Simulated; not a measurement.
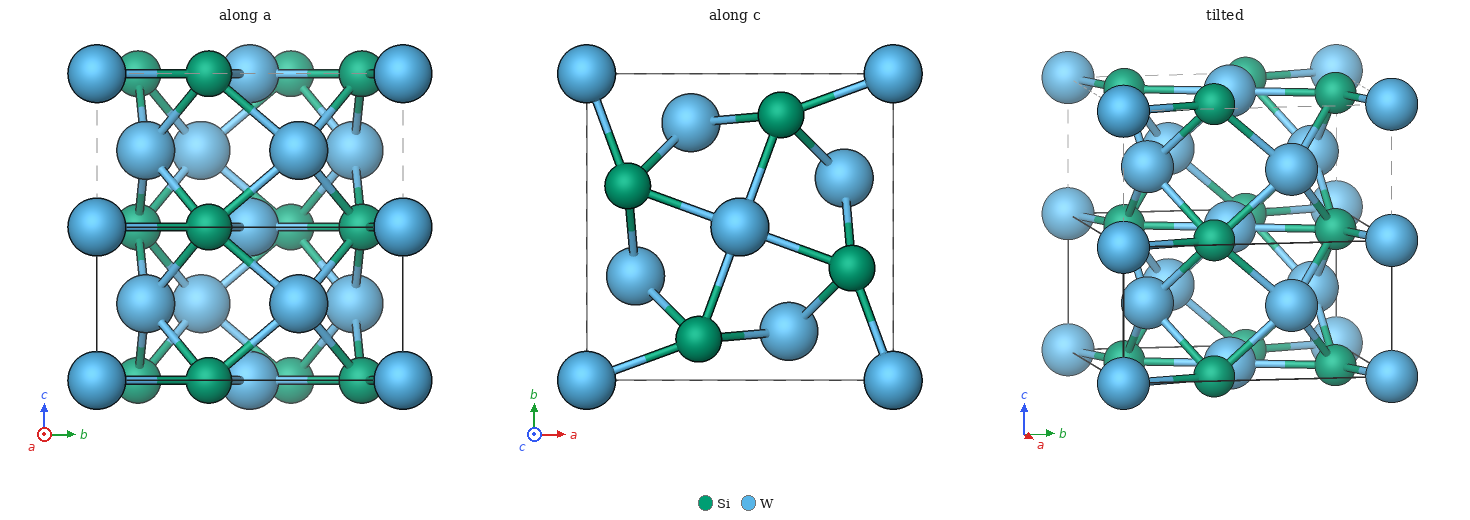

An orthographic ball-and-stick view of the structure, along the a axis, along the c axis and slightly off an axis. Solid lines give the conventional unit cell, repeated here 1×1×2 times.

What structure is drawn here?

It has the composition Si2W3. It is primitive tetragonal, space group P4/mbm (No. 127). It has 10 atoms to the cell (4 Si, 6 W). Every Si atom has eight W and one Si as neighbours. W takes two kinds of site: 2a with four Si in a square planar arrangement; 4h with six Si. Some metal-metal contacts may not be counted. The bonds build a three-dimensional framework.

The cell started as a structure listed in the Materials Project. This is the structure after a relaxation with DFT PBE, scalar-relativistic, plane waves, PAW.

Timing: the PBE cell relaxation behind this (10 atoms in its input) needed 3.5 min of wall time on one thread of Arm Neoverse V2, with a peak memory of 0.68 GiB. The host was shared, and the program was a development build.
